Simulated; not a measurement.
Run report: GeSi6, geometry relaxation (part 3 of 3)

GeSi6 (slab, 7 atoms in the cell); DFT PBEsol, scalar-relativistic, plane waves, PAW, spin-polarised; cutoff 420 eV, 9×9×1 k-mesh, Gaussian smearing of 0.05 eV, collinear spins. The structure derives from a Materials Project entry. The input holds or restrains some coordinates. It belongs to a series of runs on one base structure; here: Ge put at a hollow Si-Si site.

Geometry of the input (Å; fractional positions):
```
3.8249  0.0000  0.0000
-1.9124  3.3125  0.0000
0.0000  0.0000  26.1211
Si 0.6667  0.3333  0.3254
Si 0.3333  0.6667  0.3559
Si 0.3333  0.6667  0.4465
Si 0.6667  0.3333  0.4756
Si 0.6667  0.3333  0.5673
Si 0.3333  0.6667  0.5929
Ge 0.0000  0.0000  0.6190
```

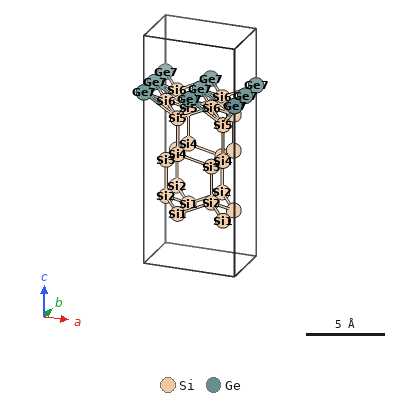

The geometry at step 2 of the log (ball-and-stick view of the 2 × 2 repeat of the cell, with the vacuum cut short, seen slightly off an axis; atoms are numbered from 1 in the order of the input).

### Log, continued
```
relax step   4: F+E_penalty+E_count = -7979.23593652 eV  Δ(F+E_penalty+E_count) = -9.442e-2 eV  max|allowed force component| = 3.588e-1 eV/Å  Δτ_max = 0.1948 Å  (9 SCF iters, dr2 threshold 9.70e-5 eV, accepted)
SCF 5 converged in 9 iterations: F = -7979.310900 eV  dr2 = 8.72e-7
relax step   5: F+E_penalty+E_count = -7979.31090031 eV  Δ(F+E_penalty+E_count) = -7.496e-2 eV  max|allowed force component| = 4.168e-1 eV/Å  Δτ_max = 0.2000 Å  (9 SCF iters, dr2 threshold 3.61e-5 eV, accepted)
SCF 6 converged in 11 iterations: F = -7979.358175 eV  dr2 = 4.36e-7
relax step   6: F+E_penalty+E_count = -7979.35817452 eV  Δ(F+E_penalty+E_count) = -4.727e-2 eV  max|allowed force component| = 2.180e-1 eV/Å  Δτ_max = 0.1949 Å  (11 SCF iters, dr2 threshold 4.87e-5 eV, accepted)
SCF 7 converged in 10 iterations: F = -7979.319376 eV  dr2 = 6.63e-7
relax step   7: F+E_penalty+E_count = -7979.31937562 eV  Δ(F+E_penalty+E_count) = +3.880e-2 eV  max|allowed force component| = 7.265e-1 eV/Å  Δτ_max = 0.1960 Å  (10 SCF iters, dr2 threshold 1.30e-5 eV, rejected (line search))
SCF 8 converged in 13 iterations: F = -7979.368394 eV  dr2 = 7.60e-10
relax step   8: F+E_penalty+E_count = -7979.36839367 eV  Δ(F+E_penalty+E_count) = -1.022e-2 eV  max|allowed force component| = 1.465e-1 eV/Å  Δτ_max = 0.0980 Å  (13 SCF iters, accepted)
SCF 9 converged in 8 iterations: F = -7979.369394 eV  dr2 = 2.46e-7
relax step   9: F+E_penalty+E_count = -7979.36939430 eV  Δ(F+E_penalty+E_count) = -1.001e-3 eV  max|allowed force component| = 1.395e-2 eV/Å  Δτ_max = 0.0150 Å  (8 SCF iters, dr2 threshold 5.87e-6 eV, accepted)
iter 1 solved again at ethr=6.44e-10 eV; its pass at ethr=3.10e-3 eV (dr2=2.45e-7 eV) is discarded
SCF iter   1: F=—  HF=-7979.369395 eV  |F-HF|=—  |Δ(HF+E_count)|=         —  Δρ=1.60e-6 (↑1.51e-6 ↓1.60e-6)  dr2=2.47e-7  dr2_m=5.09e-9  M=-0.691 μB ∫|m|=0.735 μB  β_m=1.20  ethr=6.44e-10  p=0.040 e·Å  D=2.16e-2 V/Å  ΔV_dip=-0.56 eV  dr2_dipole=1.11e-7  V_vac-E_F(+/−)=4.26/4.82 eV  ⟨swp⟩=1.0  Hψ=1872  notcnv=0
efield: sawtooth ramp at fractional position 0.9522 (handed on by an earlier solve), width 0.0400; the density the first Hamiltonian is built on has a dipole p = 0.040 e·Å; the dipole correction subtracts the counter field D = 2.16e-2 V/Å, which shifts the + side's vacuum level by -0.56 eV against the − side's; the planar-averaged density in the ramp window peaks in size at 6.7e-6 e/Å³
preconditioner: auto → LDOS  [metal: Δε(μ)=0.013 eV  Ē_g=7.505 eV  σ=0.050 eV  W_gap=0.15  n_scr=20 (ndim 8)  ℏωp=10.8 eV  f_vac=0.515  D(μ)=5.00/eV (n_scr^D=12)]
spin=Collinear: LDOS preconditioning applied to the charge; magnetization (m = ρ↑ − ρ↓) channel mixes plain (no charge-response kernel on spin).
SCF iter   2: F=—  HF=-7979.369395 eV  |F-HF|=—  |Δ(HF+E_count)|=   2.28e-8  Δρ=1.48e-6 (↑1.48e-6 ↓1.13e-6)  dr2=5.71e-7  dr2_m=2.31e-9  M=-0.691 μB ∫|m|=0.736 μB  β_m=0.65  ethr=6.44e-10  p=0.040 e·Å  D=2.16e-2 V/Å  ΔV_dip=-0.56 eV  dr2_dipole=3.14e-7  V_vac-E_F(+/−)=4.26/4.82 eV  ⟨swp⟩=1.2  Hψ=578  notcnv=0  recentre
density mixer auto → msr1: a metal under ldos (density of states about μ 0.90 of a free-electron gas's, 20 screened modes)
SCF iter   3: F=—  HF=-7979.369395 eV  |F-HF|=—  |Δ(HF+E_count)|=   1.91e-8  Δρ=1.23e-6 (↑1.23e-6 ↓1.21e-6)  dr2=1.62e-7  dr2_m=3.40e-9  M=-0.691 μB ∫|m|=0.736 μB  β_m=0.77  ethr=6.44e-10  p=0.040 e·Å  D=2.16e-2 V/Å  ΔV_dip=-0.56 eV  dr2_dipole=7.99e-8  V_vac-E_F(+/−)=4.26/4.82 eV  ⟨swp⟩=1.0  Hψ=575  notcnv=0
SCF iter   4: F=—  HF=-7979.369395 eV  |F-HF|=—  |Δ(HF+E_count)|=   4.98e-9  Δρ=1.18e-6 (↑1.18e-6 ↓9.95e-7)  dr2=1.19e-7  dr2_m=2.59e-9  M=-0.691 μB ∫|m|=0.736 μB  β_m=0.75  ethr=4.26e-10  p=0.040 e·Å  D=2.16e-2 V/Å  ΔV_dip=-0.56 eV  dr2_dipole=6.34e-8  V_vac-E_F(+/−)=4.26/4.82 eV  ⟨swp⟩=1.0  Hψ=574  notcnv=0
iter 5 did not close the SCF: its close was put off for a magnetic moment that had not settled (scf_convergence_deferred on its scf_iter line)
SCF iter   5: F=-7979.369395 eV  HF=-7979.369395 eV  |F-HF|=4.72e-8  |Δ(HF+E_count)|=   4.74e-9  Δρ=7.55e-7 (↑7.55e-7 ↓3.11e-7)  dr2=3.40e-8  dr2_m=6.82e-10  M=-0.691 μB ∫|m|=0.736 μB  β_m=0.88  ethr=2.63e-10  p=0.039 e·Å  D=2.16e-2 V/Å  ΔV_dip=-0.56 eV  dr2_dipole=1.82e-8  V_vac-E_F(+/−)=4.26/4.82 eV  ⟨swp⟩=9.3  Hψ=3985  notcnv=0
iter 6 did not close the SCF: its close was put off for a magnetic moment that had not settled (scf_convergence_deferred on its scf_iter line)
SCF iter   6: F=-7979.369395 eV  HF=-7979.369395 eV  |F-HF|=2.75e-8  |Δ(HF+E_count)|=   1.68e-9  Δρ=6.07e-7 (↑6.07e-7 ↓2.63e-7)  dr2=1.97e-8  dr2_m=4.13e-10  M=-0.691 μB ∫|m|=0.736 μB  β_m=0.94  ethr=8.94e-11  p=0.039 e·Å  D=2.16e-2 V/Å  ΔV_dip=-0.56 eV  dr2_dipole=1.07e-8  V_vac-E_F(+/−)=4.26/4.82 eV  ⟨swp⟩=7.1  Hψ=3661  notcnv=0
SCF iter   7: F=-7979.369395 eV  HF=-7979.369395 eV  |F-HF|=1.59e-9  |Δ(HF+E_count)|=   1.26e-9  Δρ=2.02e-7 (↑2.02e-7 ↓1.33e-7)  dr2=1.74e-9  dr2_m=2.13e-11  M=-0.691 μB ∫|m|=0.736 μB  ethr=5.18e-11  p=0.039 e·Å  D=2.16e-2 V/Å  ΔV_dip=-0.56 eV  dr2_dipole=9.29e-10  V_vac-E_F(+/−)=4.26/4.82 eV  ⟨swp⟩=7.2  Hψ=3787  notcnv=0
SCF 10 converged in 7 iterations: F = -7979.369395 eV  dr2 = 1.74e-9
relax step  10: F+E_penalty+E_count = -7979.36939465 eV  Δ(F+E_penalty+E_count) = -3.496e-7 eV  max|allowed force component| = 1.395e-2 eV/Å  Δτ_max = 0.0000 Å  (7 SCF iters, accepted)
WARN: The output density's exchange-correlation potential varies sharply where the density is thin. Do not read a vacuum level from v_tot or v_xc, or from such a field of the output density. On a cell that repeats whose density bears no net charge and no dipole along the vacuum's axis use v_es (v_loc + v_h of the components); under efield.dipole_correction with no amplitude use v_es + v_field, which holds any external_charges[].barrier, or the levels of the report's work_function block, which leave it out; under a non-zero efield.amplitude the vacuum is tilted and has no level; on a cell that repeats and bears such a dipole with no correction it is tilted too, and efield.dipole_correction with no amplitude gives each side of its ramp a level where efield: is served; in a cell that repeats whose density bears a net charge (total_charge, or a fill off its count) it is curved and has none; of a slab under crystal.periodic whose density bears no net charge use v_es, which has a level on each side, short of where the two are joined; of another it falls or rises all the way out and has none; of a slab beside external_charges read slab_vacuum_level instead, which it has where they leave it neutral. The grid or the basis barely resolves most such structure, and the values can differ between equally converged runs; as a rule a tighter scf.convergence.dr2_threshold does not remove it. Where the density itself ripples (under the LDA too) a higher basis.ecutwfc lessens it. The files hold the spikes' plane waves up to the density's cutoff. Files: v_tot_of_output_density and the like, and their columns of v_z.tsv (output.write_potential); v_xc_of_output_density and the like, and their columns of v_comp_z.tsv (output.write_potential_components). Measured: with its Gaussian average of σ = 0.25 Å subtracted twice, the exchange-correlation potential is over 0.1 eV at 18 of the grid points where the equally averaged density (valence and model cores) is under 1e-3 e/Å³, and 0.208 eV at the most among them, at an averaged density of 1.1e-8 e/Å³. The input density's (outcome.potential() and, of a run that writes arrays, v_tot and v_xc) is over 0.1 eV, so measured, at 22 points of its own thin density, 0.320 eV at the most. See output.write_potential in the manual, Limitations
SCF converged after 7 iterations
Magnetization: -0.6912 μB (18.6544 up, 19.3456 down)
Absolute magnetization: 0.7374 μB (∫|ρ↑−ρ↓|, with the PAW one-centre terms)
Spin contamination: 0.0548 ħ² per cell (⟨S²⟩ above its minimum at these occupations)
Per-site moments (μB) at R_I (Å): [(-0.16801201446666872, 0.9684117024697041), (-0.021228235891685713, 0.9684117024697041), (-0.034225665949371924, 0.9652335371530476), (-0.009817803802563098, 0.9652335371530476), (-0.00885751003596948, 0.9868730074416558), (-0.008445457371340125, 1.000793309156348), (-0.0037776758826254747, 1.0741878151519544)]
Free energy (F): -7979.369395 eV
Harris-Foulkes:  -7979.369395 eV  (|F-HF|=1.59e-9)
Internal energy: -7979.363150 eV  (E = F + TS)
E sigma→0 (E₀):  -7979.366272 eV
Entropy (-TS):   -0.006245 eV (-0.892 meV/atom)
Fermi energy:    0.284332 eV
Dipole field:    D = 0.021562 V/Å  (p = 0.039436 e·Å, saw-weighted, corrected)
Work function:   Φ+ = 4.2609 eV   Φ− = 4.8241 eV
Levels:          The Fermi level and band energies are counted from a zero that moves with the ramp; work functions are not
--- Per-component energies (eV) ---
  E_band       = -379.198236
  E_kinetic    = 348.371370
  E_local      = -17871.587388  (includes V_loc(G=0)·N_el)
  E_nonlocal   = 572.070088
  E_hartree    = 8617.484065
  E_xc         = -400.665591
  E_vxc        = -342.256375  (∫ρ·V_xc dr)
  E_paw        = -4967.587423  (= ΣΔE_a)
  E_vpaw       = -319.411818  (= ΣTr[D̂ρ^β])
  E_aug_tail   = 0.000346  (compensation charges beyond the density's cutoff)
  E_efield     = 0.000425  (sawtooth field / dipole correction)
  E_vefield    = -1.347174  (∫n·V_field dr)
  E_ewald      = 5721.443658
  E_core_change = 1.107300  (= ΣΔE_core)
  E_smearing   = -0.006245  (= −TS)
  E_closure    = -0.000000  (closes the sum)
  Σ components = -7979.369395   (vs F -7979.369395, Δ=0.00e0)
--- Forces (eV/Å), atoms counted from 1 ---
  atom   1  Si     0.00000000    -0.00000000     0.46175942
  atom   2  Si    -0.00000000     0.00000000    -0.73218933
  atom   3  Si    -0.00000000     0.00000000     0.25759178
  atom   4  Si     0.00000000    -0.00000000     0.00360639
  atom   5  Si     0.00000000    -0.00000000     0.01395377
  atom   6  Si    -0.00000000    -0.00000000     0.00094734
  atom   7  Ge    -0.00000000     0.00000000    -0.00566364
  max |Σ_I F_I| component: 5.73e-6 eV/Å
--- Band table (eV; the first three rows and the last of 24) ---
  k-point 0 ↑: bands = ["-24.5170", "-24.5152", "-24.5152", "-24.4891", "-24.4891", "-12.1568", "-11.2587", "-10.0329", "-8.0006", "-5.3387", "-3.1252", "-0.9273", "-0.9273", "-0.4413", "-0.4413", "-0.4138", "0.2280", "0.2280", "0.8540", "0.8540", "1.0035", "1.6876", "2.4135", "2.9619", "2.9619", "3.0035", "3.5676"]
  k-point 1 ↑: bands = ["-24.5166", "-24.5156", "-24.5152", "-24.4892", "-24.4882", "-12.0009", "-11.1133", "-9.8881", "-7.8884", "-5.2818", "-3.1628", "-2.0488", "-1.6130", "-1.3210", "-0.8749", "-0.8508", "-0.2027", "-0.0417", "0.2144", "1.0254", "1.3803", "2.2765", "2.9629", "3.3744", "3.4168", "3.5796", "4.0044"]
  k-point 2 ↑: bands = ["-24.5174", "-24.5154", "-24.5149", "-24.4894", "-24.4856", "-11.5371", "-10.6841", "-9.4626", "-7.5968", "-5.3226", "-4.0837", "-3.3671", "-2.9197", "-2.1622", "-1.9961", "-1.4395", "-0.8422", "-0.5577", "0.0523", "0.7097", "1.8332", "1.8447", "2.4450", "3.1639", "4.0638", "4.2671", "4.3744"]
  k-point 11 ↓: bands = ["-24.5194", "-24.5177", "-24.5109", "-24.4880", "-24.4871", "-8.6555", "-8.5099", "-8.1919", "-8.0040", "-7.3025", "-6.7980", "-6.4868", "-4.5217", "-3.5816", "-3.4394", "-3.0126", "-2.9555", "-2.0339", "-0.6460", "0.2749", "1.0739", "2.7228", "2.7581", "4.0628", "4.4489", "4.7008", "5.8104"]
--- Relaxed structure (10 steps of the walk, 9 accepted, 0 SCFs on fresh bases) ---
  F+E_penalty+E_count = -7979.36939465 eV   max|allowed force component| = 1.395e-2 eV/Å
  atoms:
    - { symbol: Si, position: [0.6666666666666666, 0.3333333333333333, 0.32540703360000006] }
    - { symbol: Si, position: [0.3333333333333333, 0.6666666666666666, 0.35591225290000006] }
    - { symbol: Si, position: [0.3333333333333333, 0.6666666666666666, 0.4464642099000001] }
    - { symbol: Si, position: [0.6666666666666666, 0.3333333333333333, 0.47608913230612154] }
    - { symbol: Si, position: [0.6666666666666666, 0.3333333333333333, 0.5676785563092699] }
    - { symbol: Si, position: [0.3333333333333333, 0.6666666666666666, 0.606146756654732] }
    - { symbol: Ge, position: [6.466075396783282e-34, -6.20182939723783e-34, 0.6589817503802269] }
--- Löwdin populations: 7 sites ---
  site symbol       q [e]    m [muB]
     0     Si      3.9493    -0.5425
     1     Si      3.9755    -0.0020
     2     Si      3.9354    -0.0794
     3     Si      3.9796    -0.0180
     4     Si      3.8536    -0.0179
     5     Si      4.0441    -0.0170
     6     Ge     13.9231    -0.0033
  spilling = 0.008931 (of n_electrons = 38.000000)
```

### File populations.tsv
```
# site	symbol	l	j	q_up	q_dn
# orbitals = lowdin
# n_electrons = 38.000000
# spilling = 0.008931
0	Si	0_3S	-	0.636343	0.703111
0	Si	1_3P	-	1.067062	1.542816
1	Si	0_3S	-	0.595947	0.595984
1	Si	1_3P	-	1.390762	1.392761
2	Si	0_3S	-	0.594877	0.612931
2	Si	1_3P	-	1.333144	1.394480
3	Si	0_3S	-	0.601890	0.604446
3	Si	1_3P	-	1.378916	1.394390
4	Si	0_3S	-	0.668238	0.670307
4	Si	1_3P	-	1.249574	1.265447
5	Si	0_3S	-	0.601165	0.604954
5	Si	1_3P	-	1.412347	1.425603
6	Ge	0_4S	-	0.873613	0.876205
6	Ge	1_4P	-	1.086998	1.087715
6	Ge	2_3D	-	4.999301	4.999309
```

### Trajectory as extended XYZ (Å, eV, eV/Å), 10 frames, from step=1 to step=10
```
7
Lattice="3.8249 0.0000 0.0000 -1.9124 3.3125 0.0000 0.0000 0.0000 26.1211" Properties=species:S:1:pos:R:3:forces:R:3 step=1 energy=-7978.55498
Si    1.9124    1.1041    8.5000    0.0000   0.0000   0.4222
Si    0.0000    2.2083    9.2968    0.0000   0.0000  -0.5720
Si    0.0000    2.2083   11.6622    0.0000   0.0000   0.0641
Si    1.9124    1.1041   12.4243    0.0000   0.0000   0.2900
Si    1.9124    1.1041   14.8176    0.0000   0.0000  -2.2916
Si    0.0000    2.2083   15.4882    0.0000   0.0000  -0.3431
Ge    0.0000    0.0000   16.1682    0.0000   0.0000   2.4303
7
Lattice="3.8249 0.0000 0.0000 -1.9124 3.3125 0.0000 0.0000 0.0000 26.1211" Properties=species:S:1:pos:R:3:forces:R:3 step=2 energy=-7978.97584
Si    1.9124    1.1041    8.5000    0.0000   0.0000   0.4279
Si    0.0000    2.2083    9.2968    0.0000   0.0000  -0.5818
Si    0.0000    2.2083   11.6622    0.0000   0.0000  -0.0448
Si    1.9124    1.1041   12.4036    0.0000   0.0000   0.0579
Si    1.9124    1.1041   14.7477    0.0000   0.0000  -0.6068
Si    0.0000    2.2083   15.5201    0.0000   0.0000  -0.3690
Ge    0.0000    0.0000   16.3628    0.0000   0.0000   1.1168
7
Lattice="3.8249 0.0000 0.0000 -1.9124 3.3125 0.0000 0.0000 0.0000 26.1211" Properties=species:S:1:pos:R:3:forces:R:3 step=3 energy=-7979.14152
Si    1.9124    1.1041    8.5000    0.0000   0.0000   0.4313
Si    0.0000    2.2083    9.2968    0.0000   0.0000  -0.5089
Si    0.0000    2.2083   11.6622    0.0000   0.0000  -0.0831
Si    1.9124    1.1041   12.4111    0.0000   0.0000  -0.1450
Si    1.9124    1.1041   14.7482    0.0000   0.0000  -0.2039
Si    0.0000    2.2083   15.5594    0.0000   0.0000  -0.1677
Ge    0.0000    0.0000   16.5591    0.0000   0.0000   0.6777
7
Lattice="3.8249 0.0000 0.0000 -1.9124 3.3125 0.0000 0.0000 0.0000 26.1211" Properties=species:S:1:pos:R:3:forces:R:3 step=4 energy=-7979.23594
Si    1.9124    1.1041    8.5000    0.0000   0.0000   0.4029
Si    0.0000    2.2083    9.2968    0.0000   0.0000  -0.5804
Si    0.0000    2.2083   11.6622    0.0000   0.0000  -0.1093
Si    1.9124    1.1041   12.3925    0.0000   0.0000  -0.1359
Si    1.9124    1.1041   14.7390    0.0000   0.0000  -0.0173
Si    0.0000    2.2083   15.5862    0.0000   0.0000   0.0813
Ge    0.0000    0.0000   16.7539    0.0000   0.0000   0.3588
7
Lattice="3.8249 0.0000 0.0000 -1.9124 3.3125 0.0000 0.0000 0.0000 26.1211" Properties=species:S:1:pos:R:3:forces:R:3 step=5 energy=-7979.31090
Si    1.9124    1.1041    8.5000    0.0000   0.0000   0.3726
Si    0.0000    2.2083    9.2968    0.0000   0.0000  -0.6228
Si    0.0000    2.2083   11.6622    0.0000   0.0000   0.0560
Si    1.9124    1.1041   12.4064    0.0000   0.0000   0.0996
Si    1.9124    1.1041   14.8060    0.0000   0.0000  -0.4168
Si    0.0000    2.2083   15.6935    0.0000   0.0000   0.0992
Ge    0.0000    0.0000   16.9539    0.0000   0.0000   0.4121
7
Lattice="3.8249 0.0000 0.0000 -1.9124 3.3125 0.0000 0.0000 0.0000 26.1211" Properties=species:S:1:pos:R:3:forces:R:3 step=6 energy=-7979.35818
Si    1.9124    1.1041    8.5000    0.0000   0.0000   0.4512
Si    0.0000    2.2083    9.2968    0.0000   0.0000  -0.7640
Si    0.0000    2.2083   11.6622    0.0000   0.0000   0.0495
Si    1.9124    1.1041   12.3950    0.0000   0.0000   0.2000
Si    1.9124    1.1041   14.7888    0.0000   0.0000  -0.1294
Si    0.0000    2.2083   15.7395    0.0000   0.0000   0.2180
Ge    0.0000    0.0000   17.1488    0.0000   0.0000  -0.0251
7
Lattice="3.8249 0.0000 0.0000 -1.9124 3.3125 0.0000 0.0000 0.0000 26.1211" Properties=species:S:1:pos:R:3:forces:R:3 step=7 energy=-7979.31938 accepted=F
Si    1.9124    1.1041    8.5000    0.0000   0.0000   0.4690
Si    0.0000    2.2083    9.2968    0.0000   0.0000  -0.7187
Si    0.0000    2.2083   11.6622    0.0000   0.0000   0.4949
Si    1.9124    1.1041   12.4608    0.0000   0.0000   0.3766
Si    1.9124    1.1041   14.9821    0.0000   0.0000  -0.7265
Si    0.0000    2.2083   15.9355    0.0000   0.0000   0.1654
Ge    0.0000    0.0000   17.3421    0.0000   0.0000  -0.0607
7
Lattice="3.8249 0.0000 0.0000 -1.9124 3.3125 0.0000 0.0000 0.0000 26.1211" Properties=species:S:1:pos:R:3:forces:R:3 step=8 energy=-7979.36839
Si    1.9124    1.1041    8.5000    0.0000   0.0000   0.4637
Si    0.0000    2.2083    9.2968    0.0000   0.0000  -0.7190
Si    0.0000    2.2083   11.6622    0.0000   0.0000   0.3276
Si    1.9124    1.1041   12.4510    0.0000   0.0000  -0.1465
Si    1.9124    1.1041   14.8315    0.0000   0.0000   0.0806
Si    0.0000    2.2083   15.8375    0.0000   0.0000   0.0096
Ge    0.0000    0.0000   17.2227    0.0000   0.0000  -0.0160
7
Lattice="3.8249 0.0000 0.0000 -1.9124 3.3125 0.0000 0.0000 0.0000 26.1211" Properties=species:S:1:pos:R:3:forces:R:3 step=9 energy=-7979.36939
Si    1.9124    1.1041    8.5000    0.0000   0.0000   0.4617
Si    0.0000    2.2083    9.2968    0.0000   0.0000  -0.7323
Si    0.0000    2.2083   11.6622    0.0000   0.0000   0.2577
Si    1.9124    1.1041   12.4360    0.0000   0.0000   0.0036
Si    1.9124    1.1041   14.8284    0.0000   0.0000   0.0140
Si    0.0000    2.2083   15.8332    0.0000   0.0000   0.0010
Ge    0.0000    0.0000   17.2133    0.0000   0.0000  -0.0057
7
Lattice="3.8249 0.0000 0.0000 -1.9124 3.3125 0.0000 0.0000 0.0000 26.1211" Properties=species:S:1:pos:R:3:forces:R:3 step=10 energy=-7979.36939
Si    1.9124    1.1041    8.5000    0.0000   0.0000   0.4618
Si    0.0000    2.2083    9.2968    0.0000   0.0000  -0.7322
Si    0.0000    2.2083   11.6622    0.0000   0.0000   0.2576
Si    1.9124    1.1041   12.4360    0.0000   0.0000   0.0036
Si    1.9124    1.1041   14.8284    0.0000   0.0000   0.0140
Si    0.0000    2.2083   15.8332    0.0000   0.0000   0.0009
Ge    0.0000    0.0000   17.2133    0.0000   0.0000  -0.0057
```

### Key numbers

- outcome: converged under the restraints of the input
- electrons treated: 38
- free energy: −7979.3694 eV
- work function, top face: 4.26 eV
- work function, bottom face: 4.82 eV
- Fermi energy: 0.284 eV
- gap on the k-point mesh: none (metallic)
- net moment of the cell: −0.69 μB
- integrated absolute moment: 0.74 μB
- final volume: 330.95 Å³
- work function (upper face): 4.26 eV
- largest force (length of the vector) at the end, held atoms and coordinates included: 0.732 eV/Å
- hardware: 1 thread of AMD EPYC (Zen 5), 64 GiB of memory available, shared host
- wall time: 2.6 min
- peak memory: 0.65 GiB

### Remarks

The program warns: the exchange-correlation potential is rough where the density is thin.
